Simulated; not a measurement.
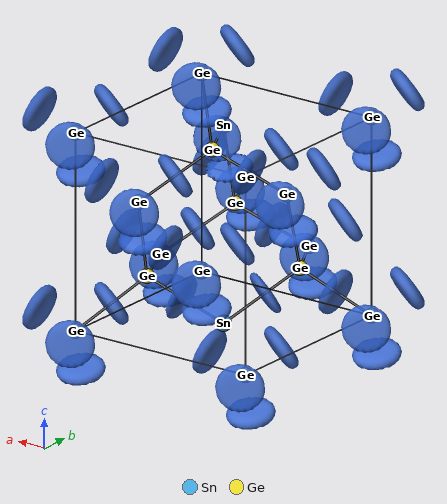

Figure 1: SnGe₇ (distorted or defective cell). Isosurface of the electron localisation function at 0.65 (blue), seen at an oblique angle. Only the valence region is drawn (cores and ρ < 0.01 e/Å³ removed). Sticks mark near contacts.

Method: DFT PBE, scalar-relativistic, plane waves, PAW.

In a PAW calculation such maps are meaningful between the atoms, not at the nuclei.

**Describe the localisation domains.**

The surface consists of twelve regions between bonded Ge–Ge atoms and four regions between bonded Ge–Sn atoms, counted in one cell of 8 atoms. Any copies at cell faces, edges or corners count once.

Values along the shortest contacts:
Ge–Ge (2.47 Å): the ELF peaks at about 0.75 between the atoms. Sn–Ge (2.58 Å): the ELF peaks at about 0.70 between the atoms.

**Does the calculation give a band gap?**

It has no gap at the Fermi level at this level of theory.

The PBE relaxation behind this (8 atoms in its input) took 26 s (wall time) on 2 threads of Arm Neoverse V2, with a peak memory of 0.5 GiB. The host was shared with other jobs. The program was a development build.
